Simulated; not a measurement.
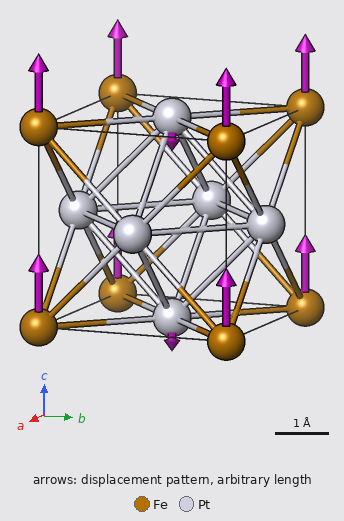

Normal modes of a crystal of FePt$_{3}$, at the zone centre. The optical levels lie at 103 (×3), 147 (×3), 181 (×3) cm⁻¹. One mode is drawn. The purple arrows are the displacements of the atoms (eigenvector over the root of the mass), of arbitrary overall length and sign. A ball-and-stick model of the cell of the calculation, seen slightly off an axis.

All numbers below come from an electronic-structure code, DFT PBE, scalar-relativistic, plane waves, PAW. Set-up: plane-wave cutoff 420 eV; k-point mesh 12 × 12 × 12; occupations gaussian; smearing width 0.2 eV; collinear spin.

The frequencies depend somewhat on the k-mesh and the smearing.

Question: Which of these frequencies is the drawn mode's?

Answer: The level at 147 cm⁻¹. This is the T₁u mode (triply degenerate; one member of the set is drawn), optical level 2 of 3, counted from below, infrared-active by symmetry. All motion is along c; the kinetic energy is shared as Fe 74 %, Pt 26 %. In this calculation the crystal has no gap, so free carriers would screen its infrared response.

Run time: the PBE phonon run behind this took 12 min on 2 threads of Arm Neoverse N1, with a peak memory of 4.1 GiB. Command: `dft run input.yaml --threads 2 --pin off --max-ram 7168MiB --backend cpu --events-out ev --progress --plain --runs-dir out`. The host was shared, so the time is rough. The program was a development build.
